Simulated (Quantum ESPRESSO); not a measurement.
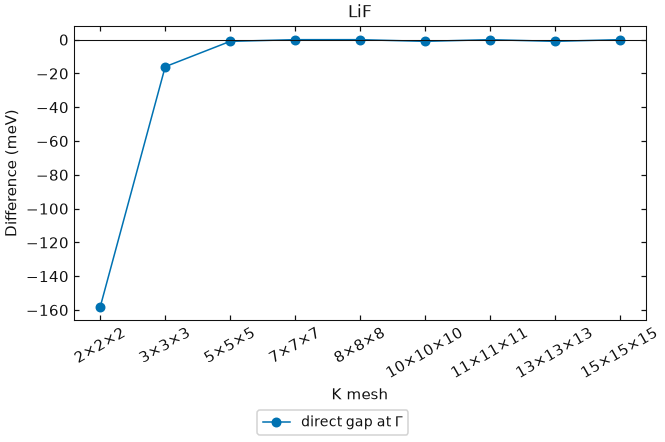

Gaps of LiF, space group P1 (No. 1), 2 atoms in the cell, atoms moved at random, drawn with an rms of 0.1 Å (a = 2.85 Å, b = 2.85 Å, c = 2.85 Å, α = 60.00°, β = 60.00°, γ = 60.00°) as the k mesh is raised, all else fixed. The plot shows differences from the last run. Method: PBE, GBRV 1.5 PBE, no spin polarisation, no spin-orbit coupling, 612 eV cutoff, Methfessel-Paxton smearing of 0.14 eV (Quantum ESPRESSO).

Question: How well are these gaps converged with the k mesh?

Answer: The direct gap at Γ starts −158 meV from the last run and stays within 10 meV of it from 5×5×5 on.

| k mesh | direct gap at Γ (eV) |
| --- | --- |
| 2×2×2 | 8.866 |
| 3×3×3 | 9.008 |
| 5×5×5 | 9.023 |
| 7×7×7 | 9.024 |
| 8×8×8 | 9.024 |
| 10×10×10 | 9.023 |
| 11×11×11 | 9.024 |
| 13×13×13 | 9.023 |
| 15×15×15 | 9.024 |

LDA, GGA and most meta-GGA functionals understate gaps.

Time and hardware: 9 timed runs behind this (PBE single point; inputs of 2 atoms) took 1.2 to 52 s of wall time each (median 9 s), on one thread of AMD EPYC 9R45 (Zen 5). Launch command: `OMP_NUM_THREADS=1 pw.x -in pw.in > pw.out`. The hosts were shared with other jobs. The version of Quantum ESPRESSO was 7.5.
